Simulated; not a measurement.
The structure in question:

```
CELL_PARAMETERS angstrom
6.71662 0.00000 0.00000
0.00000 6.71662 0.00000
0.00000 0.00000 5.44718
ATOMIC_POSITIONS crystal
Zr 0.15370 0.65370 0.00000
Zr 0.84630 0.65370 0.50000
Zr 0.84630 0.34630 0.00000
Zr 0.15370 0.34630 0.50000
Ga 0.00000 0.00000 0.25000
Ga 0.00000 0.00000 0.75000
Zr 0.65370 0.15370 0.50000
Zr 0.34630 0.15370 0.00000
Zr 0.34630 0.84630 0.50000
Zr 0.65370 0.84630 0.00000
Ga 0.50000 0.50000 0.75000
Ga 0.50000 0.50000 0.25000
```

Question: Characterise the structure given above.

Answer: The stoichiometry is Zr₂Ga. The atoms follow space group I4/mcm (No. 140); the Bravais lattice is body-centred tetragonal. Atoms per cell: 12 (8 Zr, 4 Ga). Numbers of contacts at bonding distance: Zr 5 and Ga 10. Some metal-metal contacts may not be counted.

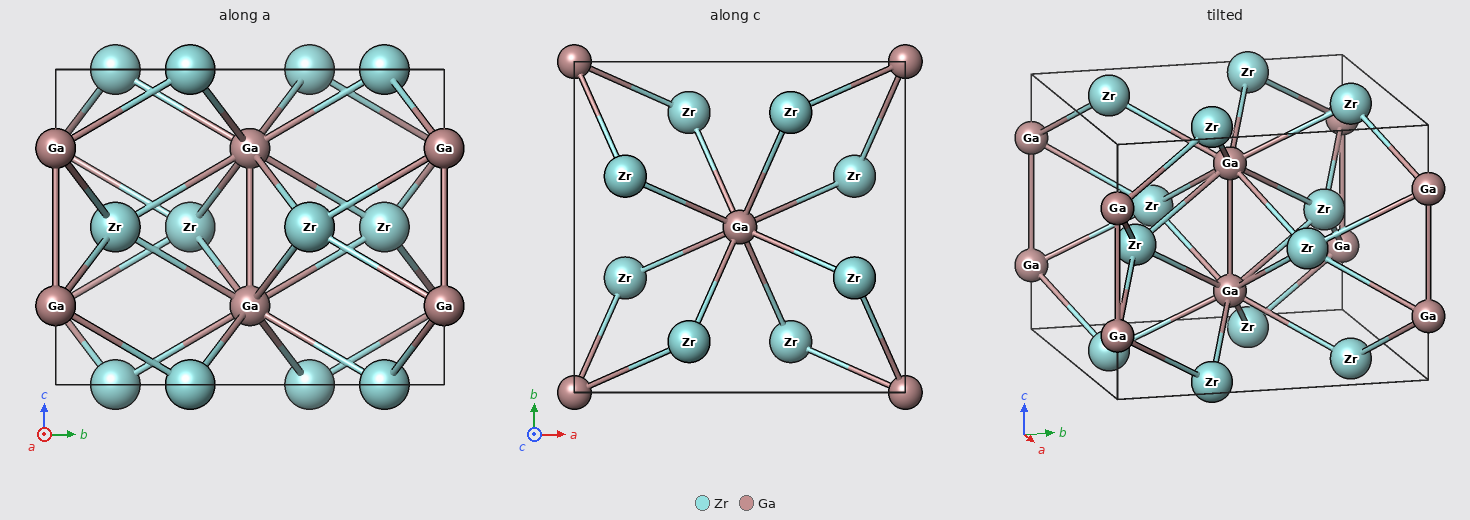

Drawn in the ball-and-stick manner and seen along the a axis, along the c axis and slightly off an axis. The edges of the conventional unit cell are marked.

Origin of the cell: a structure as deposited in the Crystallography Open Database. The structure drawn was relaxed with the program, DFT PBE, scalar-relativistic, plane waves, PAW.

Cost: a run of the PBE cell relaxation behind this (6 atoms in its input) took 83 s (wall time) on one thread of Intel Xeon Platinum 8488C (Sapphire Rapids). Launch command: `dft run input.yaml --threads 1 --pin off --max-ram 2560MiB --backend cpu --events-out ev --progress --plain --runs-dir out`. The host was shared, so the time is rough. The program was a development build.
